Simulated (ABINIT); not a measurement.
Run report: CoSi2, single-point calculation

- system: CoSi2 (Fm-3m, 3 atoms in the cell)
- method: Kohn-Sham DFT of a periodic cell, PBEsol, JTH PAW PBE v2.0, spin-polarised (ABINIT 10.8.3)

The structure derives from an entry of the Crystallography Open Database.

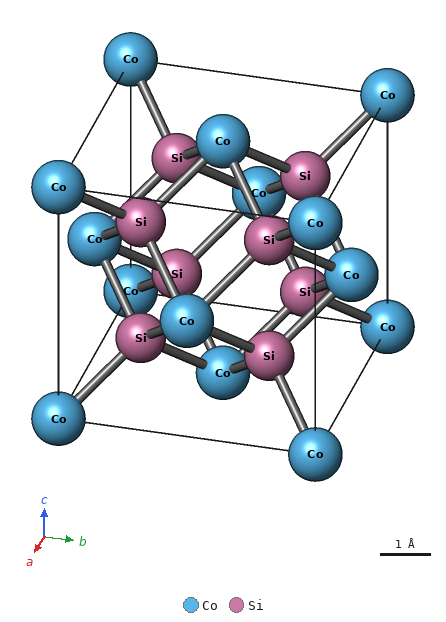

The structure as given in the input (ball-and-stick view of the cell 4 times as large as that of the calculation, set on its symmetry axes, seen at an oblique angle). Near neighbours in the crystal (not all of them lie inside the picture): Co has 8 Si at 2.32 Å; Si has 4 Co at 2.32 Å.

### Results in brief

| quantity | value |
| --- | --- |
| outcome | converged |
| space group (tolerance 0.01 Å) | Fm-3m (225) |
| electrons treated | 25 |
| free energy | −4199.8111 eV |
| Fermi energy | 10.451 eV |
| gap on the k-point mesh | none (metallic) |
| net moment of the cell | 0.00 μB |
| pressure | −5.13 GPa |
| largest force (length of the vector) | under 0.001 eV/Å |
| hardware | 1 thread of Arm Neoverse V2, 24 GiB of memory available, shared host |
| wall time | 2.1 min |
| peak memory | 0.16 GiB |

The cell is under a tension of 5.1 GPa at this level, so it is not at its equilibrium volume.

### The input
```
# Pseudopotentials
pp_dirpath "./"
pseudos "Co.GGA_PBE-JTH.xml, Si.GGA_PBE-JTH.xml"

# Structure
acell 3.78726392 3.78726392 3.78726392 Angstrom
rprim
     0.0000000000     0.7071067812     0.7071067812
     0.7071067812     0.0000000000     0.7071067812
     0.7071067812     0.7071067812     0.0000000000
ntypat 2
znucl 27 14
natom 3
typat 1 2 2
xcart
     0.0000000000     0.0000000000     0.0000000000
     7.5910298426     7.5910298426     7.5910298426
     2.5303432809     2.5303432809     2.5303432809

# Plane-wave basis
ecut 544.227725 eV
pawecutdg 40.0

# k points
kptopt 1
ngkpt 5 5 5
nshiftk 1
shiftk 0.0 0.0 0.0

# Exchange and correlation
ixc -116133

# Bands and occupations
nband 17
occopt 3
tsmear 0.05 eV

# Spin
nsppol 2
spinat
     0.0000000000     0.0000000000     2.0000000000
     0.0000000000     0.0000000000     0.0000000000
     0.0000000000     0.0000000000     0.0000000000

# SCF cycle
nstep 100
tolvrs 1.0e-9

# Output
iomode 3
prtwf 0
prteig 0
prtebands 0
enunit 1
prtden 1
prtvha 1
prtvclmb 1
prtpot 1
```

Run as:
```bash
abinit run.abi > log 2>&1
```

### Output
```
.Version 10.8.3 of ABINIT
 Symmetries : space group Fm -3 m (#225); Bravais cF (face-center cubic)
================================================================================
 Values of the parameters that define the memory need of the present run
     intxc =       0    ionmov =       0      iscf =      17    lmnmax =      18
     lnmax =       6     mgfft =      30  mpssoang =       3    mqgrid =    3001
     natom =       3  nloc_mem =       2    nspden =       2   nspinor =       1
    nsppol =       2      nsym =      48    n1xccc =       1    ntypat =       2
    occopt =       3   xclevel =       2
       mpw =        1122          nfft =       27000          nkpt =          10
 PAW method is used; the additional fine FFT grid is defined by:
   mgfftf=        45    nfftf =     91125
================================================================================
================================================================================

--------------------------------------------------------------------------------
------------- Echo of variables that govern the present computation ------------
--------------------------------------------------------------------------------
 -outvars: echo values of preprocessed input variables --------
            acell      7.1568915753E+00  7.1568915753E+00  7.1568915753E+00 Bohr
              amu      5.89332000E+01  2.80855000E+01
             ecut      2.00000000E+01 Hartree
           enunit           1
              ixc     -116133
         kptrlatt        5    0    0      0    5    0      0    0    5
          kptrlen      3.57844579E+01
            natom           3
            nband          17
            ngfft          30      30      30
          ngfftdg          45      45      45
             nkpt          10
           nspden           2
           nsppol           2
            nstep         100
             nsym          48
           ntypat           2
           occopt           3
        pawecutdg      4.00000000E+01 Hartree
         pawxcdev           0
        prtebands           0
           prteig           0
           prtpot           1
         prtvclmb           1
           prtvha           1
            prtwf           0
            rprim      0.0000000000E+00  7.0710678120E-01  7.0710678120E-01
                       7.0710678120E-01  0.0000000000E+00  7.0710678120E-01
                       7.0710678120E-01  7.0710678120E-01  0.0000000000E+00
          spgroup         225
           spinat      0.0000000000E+00  0.0000000000E+00  2.0000000000E+00
                       0.0000000000E+00  0.0000000000E+00  0.0000000000E+00
                       0.0000000000E+00  0.0000000000E+00  0.0000000000E+00
           tolvrs      1.00000000E-09
           tsmear      1.83746611E-03 Hartree
            typat      1  2  2
           useylm           1
           xangst      0.0000000000E+00  0.0000000000E+00  0.0000000000E+00
                       4.0170000000E+00  4.0170000000E+00  4.0170000000E+00
                       1.3390000000E+00  1.3390000000E+00  1.3390000000E+00
            xcart      0.0000000000E+00  0.0000000000E+00  0.0000000000E+00
                       7.5910298478E+00  7.5910298478E+00  7.5910298478E+00
                       2.5303432826E+00  2.5303432826E+00  2.5303432826E+00
             xred      0.0000000000E+00  0.0000000000E+00  0.0000000000E+00
                       7.5000000000E-01  7.5000000000E-01  7.5000000000E-01
                       2.5000000000E-01  2.5000000000E-01  2.5000000000E-01
            znucl       27.00000   14.00000

================================================================================

 chkinp: Checking input parameters for consistency.

================================================================================
== DATASET  1 ==================================================================

--- !DatasetInfo
iteration_state: {dtset: 1, }
dimensions: {natom: 3, nkpt: 10, mband: 17, nsppol: 2, nspinor: 1, nspden: 2, mpw: 1122, }
cutoff_energies: {ecut:  20.0, pawecutdg:  40.0, }
electrons: {nelect:   2.50000000E+01, charge:   0.00000000E+00, occopt:   3.00000000E+00, tsmear:   1.83746611E-03, }
meta: {optdriver: 0, ionmov: 0, optcell: 0, iscf: 17, paral_kgb: 0, }
...

 Real(R)+Recip(G) space primitive vectors, cartesian coordinates (Bohr,Bohr^-1):
 R(1)=  0.0000000  5.0606866  5.0606866  G(1)= -0.0988008  0.0988008  0.0988008
 R(2)=  5.0606866  0.0000000  5.0606866  G(2)=  0.0988008 -0.0988008  0.0988008
 R(3)=  5.0606866  5.0606866  0.0000000  G(3)=  0.0988008  0.0988008 -0.0988008
 Unit cell volume ucvol=  2.5921392E+02 bohr^3
 Angles (23,13,12)=  6.00000000E+01  6.00000000E+01  6.00000000E+01 degrees

 Coarse grid specifications (used for wave-functions):

 getcut: wavevector=  0.0000  0.0000  0.0000  ngfft=  30  30  30
         ecut(hartree)=     20.000   => boxcut(ratio)=   2.08448

 Fine grid specifications (used for densities):

 getcut: wavevector=  0.0000  0.0000  0.0000  ngfft=  45  45  45
         ecut(hartree)=     40.000   => boxcut(ratio)=   2.15940

--- Pseudopotential description ------------------------------------------------
- pspini: atom type   1  psp file is ./Co.GGA_PBE-JTH.xml
 Pseudopotential format is: paw10
 basis_size (lnmax)=  6 (lmn_size= 18), orbitals=   0   0   1   1   2   2
 Spheres core radius: rc_sph= 2.10903434
 Shapefunction is SIN type: shapef(r)=[sin(pi*r/rshp)/(pi*r/rshp)]**2
 Radius for shape functions =  1.60384542
 Compensation charge density is not taken into account in XC energy/potential

- pspini: atom type   2  psp file is ./Si.GGA_PBE-JTH.xml
 Pseudopotential format is: paw10
 basis_size (lnmax)=  4 (lmn_size=  8), orbitals=   0   0   1   1
 Spheres core radius: rc_sph= 1.90944987
 Shapefunction is BESSEL type: shapef(r,l)=aa(1,l)*jl(q(1,l)*r)+aa(2,l)*jl(q(2,l)*r)
 Radius for shape functions =  1.60149249
 Compensation charge density is not taken into account in XC energy/potential

   6.14627031E+02                                ecore*ucvol(ha*bohr**3)
--------------------------------------------------------------------------------

================================================================================

--- !BeginCycle
iteration_state: {dtset: 1, }
solver: {iscf: 17, nstep: 100, nline: 4, wfoptalg: 10, }
tolerances: {tolvrs: 1.00E-09, }
...

     iter   Etot(hartree)      deltaE(h)  residm     nres2   difmagsph maxmagsph
 ETOT  1  -151.42545536708    -1.514E+02 9.266E+00 2.239E+02 5.168E-01 5.168E-01
 ETOT  2  -155.23147552263    -3.806E+00 2.681E-01 7.261E+02 4.679E-01 4.896E-02
 ETOT  3  -154.33379139968     8.977E-01 5.329E-01 1.654E+01 1.609E-01 2.099E-01
 ETOT  4  -154.34118860658    -7.397E-03 1.063E-01 4.504E+01 1.149E-01 3.248E-01
 ETOT  5  -154.34157837827    -3.898E-04 9.345E-02 2.539E+01 2.228E-01 1.021E-01
 ETOT  6  -154.34688842748    -5.310E-03 3.817E-02 2.616E+01 2.249E-02 1.245E-01
 ETOT  7  -154.33218705797     1.470E-02 1.270E-02 6.570E-01 9.395E-02 3.060E-02
 ETOT  8  -154.33776464349    -5.578E-03 2.452E-02 1.364E+00 2.440E-02 6.194E-03
 ETOT  9  -154.33970824419    -1.944E-03 3.357E-03 8.856E-01 1.461E-03 7.655E-03
 ETOT 10  -154.34054872364    -8.405E-04 1.241E-03 1.630E+00 1.136E-03 6.519E-03
 ETOT 11  -154.33959336910     9.554E-04 2.044E-03 1.662E-01 9.966E-03 1.648E-02
 ETOT 12  -154.34020202592    -6.087E-04 5.150E-04 6.172E-01 8.885E-03 7.599E-03
 ETOT 13  -154.34097482433    -7.728E-04 6.274E-04 2.179E+00 3.132E-03 4.873E-03
 ETOT 14  -154.34014507683     8.297E-04 1.143E-03 9.039E-02 4.033E-03 2.984E-03
 ETOT 15  -154.34013393112     1.115E-05 6.920E-04 8.609E-04 2.951E-03 4.745E-04
 ETOT 16  -154.34016703649    -3.311E-05 1.959E-03 3.466E-04 3.492E-04 3.813E-04
 ETOT 17  -154.34018369392    -1.666E-05 6.814E-04 1.586E-04 2.994E-04 1.877E-04
 ETOT 18  -154.34019272566    -9.032E-06 1.758E-03 2.907E-05 1.358E-04 2.082E-04
 ETOT 19  -154.34019812153    -5.396E-06 4.606E-04 6.702E-06 1.433E-04 6.900E-05
 ETOT 20  -154.34020163578    -3.514E-06 1.077E-03 3.406E-06 3.860E-05 4.696E-05
 ETOT 21  -154.34020393908    -2.303E-06 2.398E-04 6.928E-07 3.969E-05 2.839E-05
 ETOT 22  -154.34020553363    -1.595E-06 5.269E-04 8.905E-07 1.625E-05 2.035E-05
 ETOT 23  -154.34020665684    -1.123E-06 1.082E-04 2.895E-07 3.722E-06 2.167E-05
 ETOT 24  -154.34020746981    -8.130E-07 2.351E-04 8.598E-07 1.398E-05 7.684E-06
 ETOT 25  -154.34020806530    -5.955E-07 5.203E-05 6.056E-08 4.124E-06 6.119E-06
 ETOT 26  -154.34020850731    -4.420E-07 1.001E-04 9.165E-07 4.234E-06 4.389E-06
 ETOT 27  -154.34020883692    -3.296E-07 4.515E-05 2.404E-08 2.924E-06 4.125E-06
 ETOT 28  -154.34020908479    -2.479E-07 4.353E-05 6.448E-07 3.510E-06 1.609E-06
 ETOT 29  -154.34020927181    -1.870E-07 3.899E-05 6.728E-08 1.733E-06 1.331E-06
 ETOT 30  -154.34020941388    -1.421E-07 3.742E-05 5.816E-07 1.722E-06 9.020E-07
 ETOT 31  -154.34020952196    -1.081E-07 3.348E-05 2.018E-07 1.556E-06 9.453E-07
 ETOT 32  -154.34020960449    -8.252E-08 3.201E-05 6.397E-07 1.045E-06 4.814E-07
 ETOT 33  -154.34020966761    -6.312E-08 2.860E-05 2.642E-07 3.385E-07 4.761E-07
 ETOT 34  -154.34020971621    -4.860E-08 2.726E-05 6.875E-07 3.150E-07 3.677E-07
 ETOT 35  -154.34020975402    -3.782E-08 2.431E-05 7.328E-07 7.127E-07 1.050E-06
 ETOT 36  -154.34020978281    -2.879E-08 2.311E-05 1.022E-06 4.605E-07 7.682E-07
 ETOT 37  -154.34020980464    -2.183E-08 2.058E-05 5.606E-07 4.950E-07 7.860E-07
 ETOT 38  -154.34020982176    -1.711E-08 1.952E-05 7.813E-07 7.560E-07 1.542E-06
 ETOT 39  -154.34020983479    -1.303E-08 1.735E-05 4.591E-07 2.573E-07 1.799E-06
 ETOT 40  -154.34020984504    -1.025E-08 1.644E-05 6.046E-07 2.857E-07 1.514E-06
 ETOT 41  -154.34020985282    -7.778E-09 1.458E-05 3.601E-07 1.151E-07 1.629E-06
 ETOT 42  -154.34020985871    -5.896E-09 1.379E-05 2.401E-07 2.090E-07 1.838E-06
 ETOT 43  -154.34020986353    -4.815E-09 1.223E-05 2.080E-07 2.396E-07 1.598E-06
 ETOT 44  -154.34020986716    -3.630E-09 1.155E-05 1.787E-07 3.303E-07 1.824E-06
 ETOT 45  -154.34020987003    -2.873E-09 1.023E-05 1.286E-07 2.438E-07 1.580E-06
 ETOT 46  -154.34020987233    -2.301E-09 9.649E-06 1.774E-07 2.545E-08 1.606E-06
 ETOT 47  -154.34020987423    -1.895E-09 8.541E-06 2.204E-07 7.403E-08 1.680E-06
 ETOT 48  -154.34020987551    -1.287E-09 8.046E-06 1.492E-07 7.779E-08 1.607E-06
 ETOT 49  -154.34020987657    -1.060E-09 7.119E-06 1.140E-07 3.404E-07 1.266E-06
 ETOT 50  -154.34020987741    -8.324E-10 6.700E-06 1.076E-07 2.176E-07 1.049E-06
 ETOT 51  -154.34020987809    -6.808E-10 5.925E-06 1.136E-07 5.454E-07 1.594E-06
 ETOT 52  -154.34020987862    -5.314E-10 5.572E-06 1.217E-07 4.547E-07 1.139E-06
 ETOT 53  -154.34020987902    -4.020E-10 4.925E-06 1.140E-07 5.847E-07 1.724E-06
 ETOT 54  -154.34020987922    -2.022E-10 4.628E-06 9.000E-09 1.179E-06 5.449E-07
 ETOT 55  -154.34020987947    -2.472E-10 4.092E-06 1.220E-09 3.512E-07 2.374E-07
 ETOT 56  -154.34020987967    -1.992E-10 3.841E-06 1.242E-10 3.532E-07 1.595E-07

 At SCF step   56       nres2   =  1.24E-10 < tolvrs=  1.00E-09 =>converged.

 Cartesian components of stress tensor (hartree/bohr^3)
  sigma(1 1)=  1.74495189E-04  sigma(3 2)=  0.00000000E+00
  sigma(2 2)=  1.74495189E-04  sigma(3 1)=  0.00000000E+00
  sigma(3 3)=  1.74495189E-04  sigma(2 1)=  0.00000000E+00

--- !ResultsGS
iteration_state: {dtset: 1, }
comment   : Summary of ground state results
lattice_vectors:
- [  0.0000000,   5.0606866,   5.0606866, ]
- [  5.0606866,   0.0000000,   5.0606866, ]
- [  5.0606866,   5.0606866,   0.0000000, ]
lattice_lengths: [   7.15689,    7.15689,    7.15689, ]
lattice_angles: [ 60.000,  60.000,  60.000, ] # degrees, (23, 13, 12)
lattice_volume:   2.5921392E+02
convergence: {deltae: -1.992E-10, res2:  1.242E-10, residm:  3.841E-06, diffor: null, }
etotal    :  -1.54340210E+02
entropy   :   0.00000000E+00
fermie    :   3.84055983E-01
cartesian_stress_tensor: # hartree/bohr^3
- [  1.74495189E-04,   0.00000000E+00,   0.00000000E+00, ]
- [  0.00000000E+00,   1.74495189E-04,   0.00000000E+00, ]
- [  0.00000000E+00,   0.00000000E+00,   1.74495189E-04, ]
pressure_GPa:  -5.1338E+00
xred      :
- [  0.0000E+00,   0.0000E+00,   0.0000E+00, Co]
- [  7.5000E-01,   7.5000E-01,   7.5000E-01, Si]
- [  2.5000E-01,   2.5000E-01,   2.5000E-01, Si]
cartesian_forces: # hartree/bohr
- [ -5.54240761E-31,   1.66272228E-30,  -2.77120381E-30, ]
- [  2.77120381E-30,  -1.66272228E-30,   5.54240761E-31, ]
- [ -2.21696304E-30,   0.00000000E+00,   2.21696304E-30, ]
force_length_stats: {min:   3.13525921E-30, max:   3.27893256E-30, mean:   3.23104144E-30, }
...

 Integrated electronic and magnetization densities in atomic spheres:
 ------------------------------------------------------------------------------------------------------------
 Radius=ratsph(iatom), smearing ratsm=  0.0000. Diff(up-dn)=approximate z local magnetic moment.
    Atom    Radius    up_density   dn_density  Total(up+dn)  Diff(up-dn)
    1 Co   2.10903     7.955616     7.955616     15.911232    -0.000000
    2 Si   1.90945     0.757655     0.757655      1.515310    -0.000000
    3 Si   1.90945     0.757655     0.757655      1.515310    -0.000000
 ------------------------------------------------------------------------------------------------------------
  Sum:                 9.470926     9.470926     18.941852    -0.000000
 Total magnetization (from the atomic spheres):               -0.000000
 Total magnetization (exact up - dn):                         -0.000001

================================================================================

 ----iterations are completed or convergence reached----

 Mean square residual over all n,k,spin=   12.866E-09; max=  38.413E-07
 reduced coordinates (array xred) for    3 atoms
       0.000000000000      0.000000000000      0.000000000000
       0.750000000000      0.750000000000      0.750000000000
       0.250000000000      0.250000000000      0.250000000000
 rms dE/dt=  1.4842E-29; max dE/dt=  1.6829E-29; dE/dt below (all hartree)
    1       0.000000000000      0.000000000000      0.000000000000
    2       0.000000000000     -0.000000000000      0.000000000000
    3      -0.000000000000     -0.000000000000      0.000000000000

 cartesian coordinates (angstrom) at end:
    1      0.00000000000000     0.00000000000000     0.00000000000000
    2      4.01700000003914     4.01700000003914     4.01700000003914
    3      1.33900000001305     1.33900000001305     1.33900000001305

 cartesian forces (hartree/bohr) at end:
    1     -0.00000000000000     0.00000000000000    -0.00000000000000
    2      0.00000000000000    -0.00000000000000     0.00000000000000
    3     -0.00000000000000     0.00000000000000     0.00000000000000
 frms,max,avg= 1.8658524E-30 2.7712038E-30   0.000E+00  0.000E+00  0.000E+00 h/b

 cartesian forces (eV/Angstrom) at end:
    1     -0.00000000000000     0.00000000000000    -0.00000000000000
    2      0.00000000000000    -0.00000000000000     0.00000000000000
    3     -0.00000000000000     0.00000000000000     0.00000000000000
 frms,max,avg= 9.5945990E-29 1.4250103E-28   0.000E+00  0.000E+00  0.000E+00 e/A
 length scales=  7.156891575332  7.156891575332  7.156891575332 bohr
              =  3.787263920000  3.787263920000  3.787263920000 angstroms
 Fermi (or HOMO) energy (eV) =  10.45070   Average Vxc (eV)= -11.75071
 Eigenvalues (   eV  ) for nkpt=  10  k points, SPIN UP:
 kpt#   1, nband= 17, wtk=  0.00800, kpt=  0.0000  0.0000  0.0000 (reduced coord)
 -83.85181  -47.30468  -47.30468  -47.30468   -2.60655    6.47543    6.47543    6.47543
   8.69484    8.69484   11.29180   14.00593   14.00593   14.00593   14.01443   14.01443
  14.01443
 prteigrs : prtvol=0 or 1, do not print more k-points.

 Eigenvalues (   eV  ) for nkpt=  10  k points, SPIN DOWN:
 kpt#   1, nband= 17, wtk=  0.00800, kpt=  0.0000  0.0000  0.0000 (reduced coord)
 -83.85181  -47.30468  -47.30468  -47.30468   -2.60655    6.47543    6.47543    6.47543
   8.69484    8.69484   11.29180   14.00593   14.00593   14.00593   14.01443   14.01443
  14.01443
 prteigrs : prtvol=0 or 1, do not print more k-points.

--- !EnergyTerms
iteration_state     : {dtset: 1, }
comment             : Components of total free energy in Hartree
kinetic             :  1.52252277724976E+01
hartree             :  5.59022370067399E+01
xc                  : -8.05241577289316E+00
Ewald energy        : -8.52028049812036E+01
psp_core            :  2.37111894562413E+00
local_psp           : -1.63657669762588E+02
PAW spherical_terms :  2.90746426068631E+01
internal            : -1.54339664184959E+02
'-kT*entropy'       : -5.47332576933825E-04
total_energy        : -1.54340211517536E+02
total_energy_eV     : -4.19981110889009E+03
...

--- !EnergyTermsDC
iteration_state     : {dtset: 1, }
comment             : '"Double-counting" decomposition of free energy'
band_energy         : -1.25061992746811E+01
Ewald energy        : -8.52028049812036E+01
psp_core            :  2.37111894562413E+00
xc_dc               : -5.61847298484029E+01
PAW spherical_terms : -2.81704738842851E+00
internal            : -1.54339662547092E+02
'-kT*entropy'       : -5.47332576933825E-04
total_energy_dc     : -1.54340209879669E+02
total_energy_dc_eV  : -4.19981106432144E+03
...

--- !EnergyTermsWithPAWCore
iteration_state     : {dtset: 1, }
comment             : 'Components of total free energy, including PAW core contributions'
Total energy        : -1.97131136213906E+03
Total energy DC     : -1.97131136050120E+03
Total energy (eV)   : -5.36421148862570E+04
Total energy DC (eV): -5.36421148416883E+04
...

 Cartesian components of stress tensor (hartree/bohr^3)
  sigma(1 1)=  1.74495189E-04  sigma(3 2)=  0.00000000E+00
  sigma(2 2)=  1.74495189E-04  sigma(3 1)=  0.00000000E+00
  sigma(3 3)=  1.74495189E-04  sigma(2 1)=  0.00000000E+00

-Cartesian components of stress tensor (GPa)         [Pressure= -5.1338E+00 GPa]
- sigma(1 1)=  5.13382572E+00  sigma(3 2)=  0.00000000E+00
- sigma(2 2)=  5.13382572E+00  sigma(3 1)=  0.00000000E+00
- sigma(3 3)=  5.13382572E+00  sigma(2 1)=  0.00000000E+00

== END DATASET(S) ==============================================================
================================================================================

 -outvars: echo values of variables after computation  --------
            acell      7.1568915753E+00  7.1568915753E+00  7.1568915753E+00 Bohr
           etotal     -1.5434020988E+02
            fcart     -5.5424076120E-31  1.6627222836E-30 -2.7712038060E-30
                       2.7712038060E-30 -1.6627222836E-30  5.5424076120E-31
                      -2.2169630448E-30  0.0000000000E+00  2.2169630448E-30
            rprim      0.0000000000E+00  7.0710678120E-01  7.0710678120E-01
                       7.0710678120E-01  0.0000000000E+00  7.0710678120E-01
                       7.0710678120E-01  7.0710678120E-01  0.0000000000E+00
           strten      1.7449518949E-04  1.7449518949E-04  1.7449518949E-04
                       0.0000000000E+00  0.0000000000E+00  0.0000000000E+00
           xangst      0.0000000000E+00  0.0000000000E+00  0.0000000000E+00
                       4.0170000000E+00  4.0170000000E+00  4.0170000000E+00
                       1.3390000000E+00  1.3390000000E+00  1.3390000000E+00
             xred      0.0000000000E+00  0.0000000000E+00  0.0000000000E+00
                       7.5000000000E-01  7.5000000000E-01  7.5000000000E-01
                       2.5000000000E-01  2.5000000000E-01  2.5000000000E-01
 Calculation completed.
```
